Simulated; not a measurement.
# Geometry relaxation of HfSiO4 (part 2 of 2)

Continued. System: HfSiO4 (12 atoms in the cell). Method: DFT PBE, scalar-relativistic, plane waves, PAW, no spin polarisation; cutoff 420 eV, 6×6×6 k-mesh, Gaussian smearing of 0.02 eV. The structure derives from a Materials Project entry.

Geometry of the input (Å; fractional positions):
```
-3.3198  3.3198  3.0063
3.3198  -3.3198  3.0063
3.3198  3.3198  -3.0063
Hf 0.0000  0.0000  0.0000
Hf 0.7500  0.2500  0.5000
Si 0.2500  0.7500  0.5000
Si 0.5000  0.5000  0.0000
O  0.1348  0.3193  0.8155
O  0.0693  0.7538  0.6845
O  0.0693  0.3848  0.3155
O  0.5038  0.3193  0.1845
O  0.6807  0.4962  0.8155
O  0.6152  0.9307  0.6845
O  0.2462  0.9307  0.3155
O  0.6807  0.8652  0.1845
```

Output, continued
```
  k-point 0: bands = ["-50.8908", "-50.8836", "-19.6672", "-19.6672", "-19.5993", "-19.5897", "-19.5074", "-19.5074", "-9.3979", "-8.4041", "-7.6262", "-7.5143", "-7.0497", "-7.0497", "-7.0178", "-7.0178", "-0.7909", "-0.7877", "-0.7839", "-0.7839", "-0.7722", "-0.7722", "-0.7668", "-0.7667", "-0.7666", "-0.7616", "-0.7560", "-0.7560", "-0.7544", "-0.7544", "2.0332", "3.6034", "3.9447", "4.4330", "4.4330", "5.1727", "5.4108", "5.6980", "6.4259", "6.5861", "6.5861", "6.7836", "7.2169", "7.2169", "8.0911", "8.0911", "8.8465", "8.8465", "8.8909", "8.9428", "9.0525", "9.0525", "9.1103", "9.6277", "15.2909", "15.5941", "15.6028", "15.7295", "15.7295", "16.6208", "16.6768", "16.8625", "16.8625", "17.5417", "18.6662", "19.2472"]
  k-point 1: bands = ["-50.8904", "-50.8841", "-19.6723", "-19.6573", "-19.6044", "-19.5829", "-19.5190", "-19.5041", "-9.3062", "-8.4211", "-7.5908", "-7.4928", "-7.1018", "-7.1005", "-7.0820", "-7.0548", "-0.7930", "-0.7866", "-0.7865", "-0.7812", "-0.7765", "-0.7708", "-0.7690", "-0.7673", "-0.7671", "-0.7651", "-0.7631", "-0.7557", "-0.7547", "-0.7516", "2.2523", "3.7736", "4.1094", "4.3727", "4.4443", "5.3684", "5.5773", "5.8638", "5.9458", "6.1890", "6.8139", "7.0326", "7.0407", "7.0991", "8.0771", "8.1660", "8.6679", "8.7392", "8.8139", "8.8345", "8.8923", "8.9474", "9.1141", "9.5162", "15.1975", "15.3770", "15.6386", "15.7174", "16.0747", "16.6550", "16.6695", "16.8643", "17.0397", "17.9717", "18.9242", "19.2590"]
  k-point 2: bands = ["-50.8890", "-50.8854", "-19.6733", "-19.6338", "-19.6296", "-19.5508", "-19.5499", "-19.5057", "-9.0595", "-8.5138", "-7.4976", "-7.4368", "-7.2549", "-7.2188", "-7.1613", "-7.1491", "-0.7939", "-0.7917", "-0.7838", "-0.7836", "-0.7799", "-0.7776", "-0.7754", "-0.7695", "-0.7679", "-0.7670", "-0.7656", "-0.7544", "-0.7527", "-0.7524", "2.8290", "4.0143", "4.3614", "4.5555", "4.5815", "5.4200", "5.5359", "5.6013", "5.9984", "6.1478", "6.6041", "6.8087", "7.1311", "7.3784", "7.6416", "8.1543", "8.3505", "8.4121", "8.5351", "8.7707", "8.8006", "8.8780", "9.0569", "9.2559", "15.0431", "15.0698", "15.7235", "15.7910", "16.3771", "16.4300", "16.9277", "17.3232", "17.4354", "18.5147", "19.0418", "19.1499"]
  k-point 29: bands = ["-50.8872", "-50.8872", "-19.6791", "-19.6791", "-19.5955", "-19.5955", "-19.4971", "-19.4971", "-8.8469", "-8.8469", "-7.6623", "-7.6623", "-7.1212", "-7.1212", "-6.9610", "-6.9610", "-0.7875", "-0.7875", "-0.7844", "-0.7844", "-0.7738", "-0.7738", "-0.7732", "-0.7732", "-0.7676", "-0.7676", "-0.7632", "-0.7632", "-0.7477", "-0.7477", "2.8143", "2.8143", "4.4913", "4.4913", "4.9329", "4.9329", "6.0037", "6.0037", "6.6541", "6.6541", "6.6969", "6.6969", "7.7195", "7.7195", "7.9162", "7.9162", "8.2042", "8.2042", "8.3435", "8.3435", "8.5828", "8.5828", "8.7500", "8.7500", "15.7423", "15.7423", "16.0570", "16.0570", "16.2231", "16.2231", "16.8773", "16.8773", "17.7112", "17.7112", "19.0974", "19.0974"]
--- Relaxed structure (4 steps of the walk, 4 accepted, 1 SCFs on fresh bases) ---
  F+E_penalty+E_count = -37271.74773307 eV   max|allowed force component| = 1.604e-3 eV/Å   (the final SCF, on the basis selected at the relaxed cell)
  cell:  # Å, volume = 132.7943 Å³
    - [-3.322452516073737, 3.322452516073737, 3.007474054026707]
    - [3.322452516073737, -3.322452516073737, 3.007474054026707]
    - [3.322452516073737, 3.322452516073737, -3.007474054026707]
  atoms:
    - { symbol: Hf, position: [5.93984248283481e-21, 7.30063859499142e-21, 2.721592224313218e-21] }
    - { symbol: Hf, position: [0.75, 0.25000000000000006, 0.5] }
    - { symbol: Si, position: [0.25000000000000006, 0.75, 0.5] }
    - { symbol: Si, position: [0.5, 0.5, 2.7215922243132323e-21] }
    - { symbol: O, position: [0.1347298443740151, 0.31893892239722965, 0.8157909219767854] }
    - { symbol: O, position: [0.06893892239722989, 0.7531480004204447, 0.684209078023215] }
    - { symbol: O, position: [0.06893892239722975, 0.38472984437401514, 0.3157909219767854] }
    - { symbol: O, position: [0.5031480004204444, 0.31893892239722965, 0.18420907802321468] }
    - { symbol: O, position: [0.6810610776027701, 0.4968519995795556, 0.8157909219767854] }
    - { symbol: O, position: [0.615270155625985, 0.9310610776027701, 0.6842090780232147] }
    - { symbol: O, position: [0.24685199957955553, 0.9310610776027701, 0.31579092197678527] }
    - { symbol: O, position: [0.68106107760277, 0.8652701556259847, 0.18420907802321468] }
```

Trajectory as extended XYZ (Å, eV, eV/Å), 5 frames, from step=1 to step=5
```
12
Lattice="-3.3198 3.3198 3.0063 3.3198 -3.3198 3.0063 3.3198 3.3198 -3.0063" Properties=species:S:1:pos:R:3:forces:R:3 step=1 energy=-37271.74710 pressure_GPa=0.38
Hf    0.0000    0.0000    0.0000    0.0000   0.0000   0.0000
Hf    0.0000    3.3198    1.5031    0.0000   0.0000   0.0000
Si    3.3198    0.0000    1.5031    0.0000   0.0000   0.0000
Si    0.0000    0.0000    3.0063    0.0000   0.0000   0.0000
O     3.3198    2.0947   -1.0864    0.0000   0.0167  -0.0217
O     4.5449    0.0000    0.4167   -0.0167   0.0000  -0.0217
O     2.0947    0.0000    0.4167    0.0167   0.0000  -0.0217
O     0.0000    1.2251    1.9199    0.0000  -0.0167  -0.0217
O     2.0947    3.3198    1.0864    0.0167   0.0000   0.0217
O     3.3198    1.2251    2.5895    0.0000  -0.0167   0.0217
O     3.3198   -1.2251    2.5895    0.0000   0.0167   0.0217
O     1.2251    0.0000    4.0927   -0.0167   0.0000   0.0217
12
Lattice="-3.3217 3.3217 3.0080 3.3217 -3.3217 3.0080 3.3217 3.3217 -3.0080" Properties=species:S:1:pos:R:3:forces:R:3 step=2 energy=-37271.74644 pressure_GPa=0.02
Hf    0.0000    0.0000    0.0000    0.0000   0.0000   0.0000
Hf    0.0000    3.3217    1.5040    0.0000   0.0000   0.0000
Si    3.3217    0.0000    1.5040    0.0000   0.0000   0.0000
Si    0.0000    0.0000    3.0080    0.0000   0.0000   0.0000
O     3.3217    2.0970   -1.0873    0.0000  -0.0035  -0.0296
O     4.5465    0.0000    0.4167    0.0035   0.0000  -0.0296
O     2.0970    0.0000    0.4167   -0.0035   0.0000  -0.0296
O     0.0000    1.2248    1.9207    0.0000   0.0035  -0.0296
O     2.0970    3.3217    1.0873   -0.0035   0.0000   0.0296
O     3.3217    1.2248    2.5913    0.0000   0.0035   0.0296
O     3.3217   -1.2248    2.5913    0.0000  -0.0035   0.0296
O     1.2248    0.0000    4.0953    0.0035   0.0000   0.0296
12
Lattice="-3.3224 3.3224 3.0077 3.3224 -3.3224 3.0077 3.3224 3.3224 -3.0077" Properties=species:S:1:pos:R:3:forces:R:3 step=3 energy=-37271.74643 pressure_GPa=-0.04
Hf    0.0000    0.0000    0.0000    0.0000   0.0000   0.0000
Hf    0.0000    3.3224    1.5038    0.0000   0.0000   0.0000
Si    3.3224    0.0000    1.5038    0.0000   0.0000   0.0000
Si    0.0000    0.0000    3.0077    0.0000   0.0000   0.0000
O     3.3224    2.0978   -1.0882    0.0000   0.0042  -0.0123
O     4.5470    0.0000    0.4157   -0.0042   0.0000  -0.0123
O     2.0978    0.0000    0.4157    0.0042   0.0000  -0.0123
O     0.0000    1.2246    1.9195    0.0000  -0.0042  -0.0123
O     2.0978    3.3224    1.0882    0.0042   0.0000   0.0123
O     3.3224    1.2246    2.5920    0.0000  -0.0042   0.0123
O     3.3224   -1.2246    2.5920    0.0000   0.0042   0.0123
O     1.2246    0.0000    4.0959   -0.0042   0.0000   0.0123
12
Lattice="-3.3225 3.3225 3.0075 3.3225 -3.3225 3.0075 3.3225 3.3225 -3.0075" Properties=species:S:1:pos:R:3:forces:R:3 step=4 energy=-37271.74651 pressure_GPa=-0.02
Hf    0.0000    0.0000    0.0000    0.0000   0.0000   0.0000
Hf    0.0000    3.3225    1.5037    0.0000   0.0000   0.0000
Si    3.3225    0.0000    1.5037    0.0000   0.0000   0.0000
Si    0.0000    0.0000    3.0075    0.0000   0.0000   0.0000
O     3.3225    2.0984   -1.0891    0.0000   0.0016   0.0002
O     4.5465    0.0000    0.4147   -0.0016   0.0000   0.0002
O     2.0984    0.0000    0.4147    0.0016   0.0000   0.0002
O     0.0000    1.2241    1.9184    0.0000  -0.0016   0.0002
O     2.0984    3.3225    1.0891    0.0016   0.0000  -0.0002
O     3.3225    1.2241    2.5928    0.0000  -0.0016  -0.0002
O     3.3225   -1.2241    2.5928    0.0000   0.0016  -0.0002
O     1.2241    0.0000    4.0965   -0.0016   0.0000  -0.0002
12
Lattice="-3.3225 3.3225 3.0075 3.3225 -3.3225 3.0075 3.3225 3.3225 -3.0075" Properties=species:S:1:pos:R:3:forces:R:3 step=5 energy=-37271.74773 pressure_GPa=-0.00
Hf    0.0000    0.0000    0.0000    0.0000   0.0000   0.0000
Hf    0.0000    3.3225    1.5037    0.0000   0.0000   0.0000
Si    3.3225    0.0000    1.5037    0.0000   0.0000   0.0000
Si    0.0000    0.0000    3.0075    0.0000   0.0000   0.0000
O     3.3225    2.0984   -1.0891    0.0000   0.0016   0.0002
O     4.5465    0.0000    0.4147   -0.0016   0.0000   0.0002
O     2.0984    0.0000    0.4147    0.0016   0.0000   0.0002
O     0.0000    1.2241    1.9184    0.0000  -0.0016   0.0002
O     2.0984    3.3225    1.0891    0.0016   0.0000  -0.0002
O     3.3225    1.2241    2.5928    0.0000  -0.0016  -0.0002
O     3.3225   -1.2241    2.5928    0.0000   0.0016  -0.0002
O     1.2241    0.0000    4.0965   -0.0016   0.0000  -0.0002
```

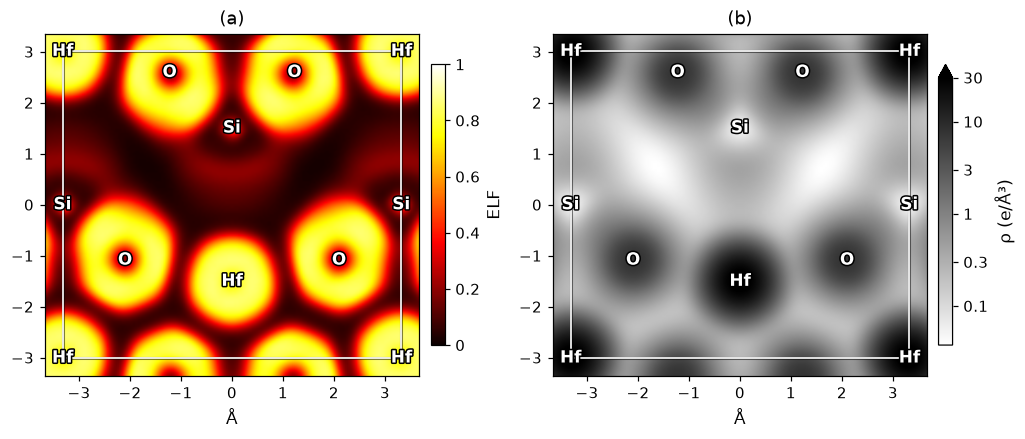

**Figure 1.** (a) ELF; (b) valence pseudo-density on the (100) plane of the conventional cell. Atoms in the plane: Hf, Si and O. Hf–O (2.14 Å): ρ at the midpoint is about 0.64 e/Å³; the ELF peaks at about 0.85 in the valence shell of O, 0.6 Å from its nucleus, and drops to about 0.15 between the two atoms. Hf–O (2.28 Å): ρ is about 0.46 e/Å³ halfway; the ELF peaks at about 0.85 in the valence shell of O, 0.7 Å from its nucleus, and drops to about 0.15 between the two atoms. Away from the nuclei the density in this plane falls to 0.04 e/Å³ at its lowest. The strong features right at Hf lie inside the PAW spheres (semicore, d or f shells) and say nothing about bonding. The fields are those of the smooth PAW valence density.

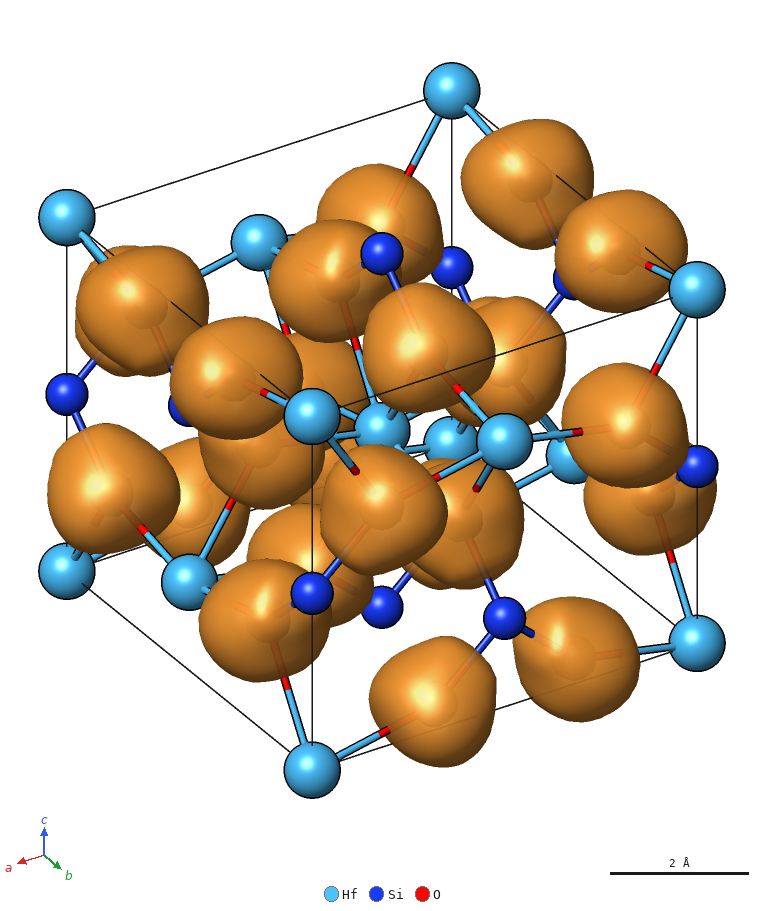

**Figure 2.** Isosurface of the electron localisation function at 0.65 (orange), seen at an oblique angle. Core shells and regions of very low density are left out. Sticks mark near contacts. The outline is the cell set on symmetry axes. Values along some short contacts: Hf–O (2.14 Å): the ELF peaks at about 0.85 in the valence shell of O, 0.6 Å from its nucleus, and drops to about 0.15 between the two atoms.

Key numbers

```tsv
quantity	value
outcome	converged
space group (tolerance 0.01 Å)	I4₁/amd (141)
electrons treated	108
free energy	−37271.7477 eV
Fermi energy	12.291 eV
gap on the k-point mesh	5.33 eV
pressure	0.00 GPa
final volume	132.79 Å³
largest force (length of the vector) at the end	0.002 eV/Å
final cell	a = 5.579 Å, b = 5.579 Å, c = 5.579 Å, α = 106.90°, β = 106.90°, γ = 114.76°
hardware	8 threads of Arm Neoverse V1, 24 GiB of memory available, shared host
wall time	14 s (CPU time 1.8 min)
peak memory	0.83 GiB
```

Remarks

Spin–orbit coupling is left out, which matters for Hf.
